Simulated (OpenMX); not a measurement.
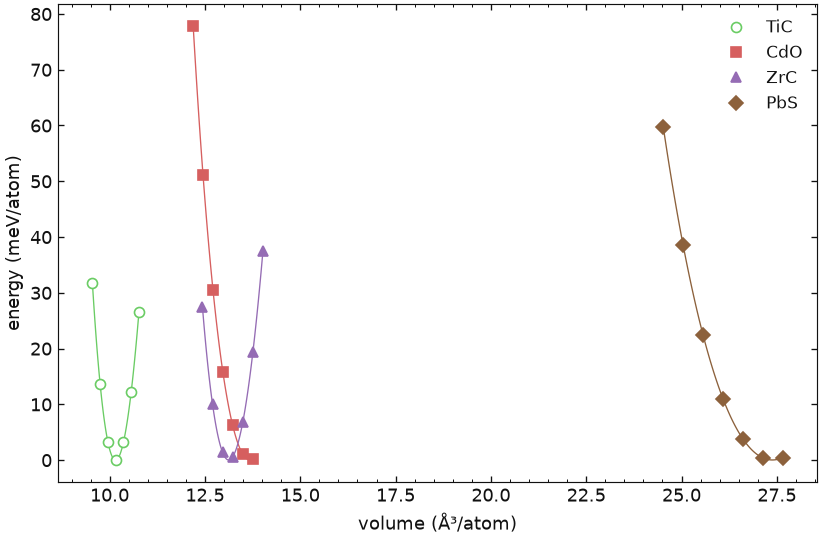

Plotted: energy against volume, with one curve for each compound, for CdO, PbS, TiC and ZrC (all in space group Fm-3m (No. 225)).

Method: DFT in numerical atomic orbitals with pseudopotentials, no spin polarisation; energies at scaled volumes of the given cell, shape and fractions fixed, counted from the fit's minimum, third-order Birch-Murnaghan fit (OpenMX 3.8.5). Level: PBE.

occupations Fermi–Dirac; smearing width 0.05 eV; potentials OpenMX 2013 PBE set.

Settings that differ: TiC: k mesh 11×11×11; CdO: k mesh 11×11×11; ZrC: k mesh 11×11×11; PbS: k mesh 9×9×9.

Order the curves by fitted equilibrium volume, smallest first.

Answer. TiC 10.156, ZrC 13.123, CdO 13.684, PbS 27.382 Å³/atom.

Order the curves by fitted bulk modulus, smallest first.

Answer. PbS 52.8, CdO 122.1, ZrC 220.6, TiC 253.1 GPa.

Note: few d functions beyond semicore (PbS); spin-orbit coupling left out, heavy elements (PbS).

Timing: 28 of the runs behind this (PBE single point; inputs of 2 atoms) took 58 s to 4.3 min of wall time each (median 1.9 min), on one thread of various AMD EPYC, Arm Neoverse and Intel Xeon processors. Launch command of the longest: `openmx PbS.dat -nt 1 > PbS.std`. The hosts were shared with other jobs.
